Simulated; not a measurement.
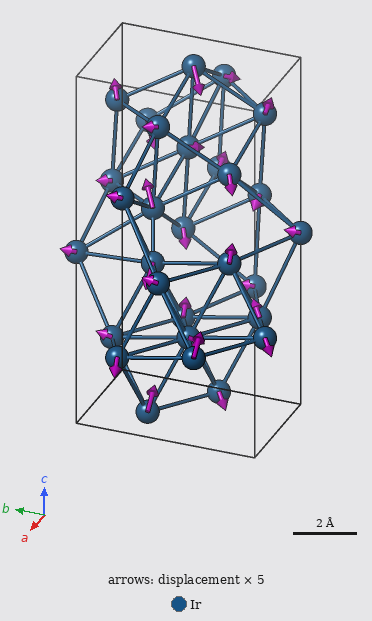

A relaxation of an interface cell of composition Ir. The starting structure is drawn; purple arrows show the displacements (the part carried along by the change of the cell is left out), magnified 5 times.

Style: ball-and-stick. Shown: the cell of the calculation, from a free direction.

Case: symmetric tilt boundary Sigma 5 (3 1 0), mirror between planes, shift [0, 0].

Method: DFT PBE, scalar-relativistic, plane waves, PAW. Settings: plane-wave cutoff 420 eV; k-point mesh 10 × 6 × 3; occupations gaussian; smearing width 0.1 eV; no spin polarisation; cell relaxed at fixed a, b, alpha, beta, gamma; force threshold 0.02 eV/Å; at most 60 steps.

Describe the change and its energy.

Answer. The energy falls by 5.576 eV per cell of the calculation in 6 accepted moves (8 points after the start). Largest force component: 16 eV/Å at the start, 0.0092 eV/Å at the end. Pressure: −2.90 GPa at the start and −1.55 GPa at the end. The line search rejected the trial step at point 5 of the run, counted from 0. The SCF was repeated once at an unchanged geometry on a basis and grid sized afresh for the cell, which shifted the energy by 7.5 meV per cell of the calculation at most. The largest moves relative to the cell, 0.21 Å, are those of Ir atoms. The volume changes by −4.4 %, with a unchanged at 3.871 Å, b unchanged at 6.120 Å, c 12.540 → 11.983 Å (−4.4 %). Near-neighbour distances that change, for instance: Ir–Ir 3.210 → 2.759 Å, Ir–Ir 1.986 → 2.314 Å, Ir–Ir 2.927 → 2.689 Å, Ir–Ir 2.737 → 2.554 Å.

Cost: the PBE cell relaxation behind this (18 atoms in its input) took 11 min on 4 threads of AMD EPYC 7R43 (Zen 3), with a peak memory of 2.5 GiB. The command was `dft run input.yaml --threads 4 --pin off --max-ram 11264MiB --backend cpu --events-out ev --progress --plain --runs-dir out`. The host was shared with other jobs. The program was a development build.
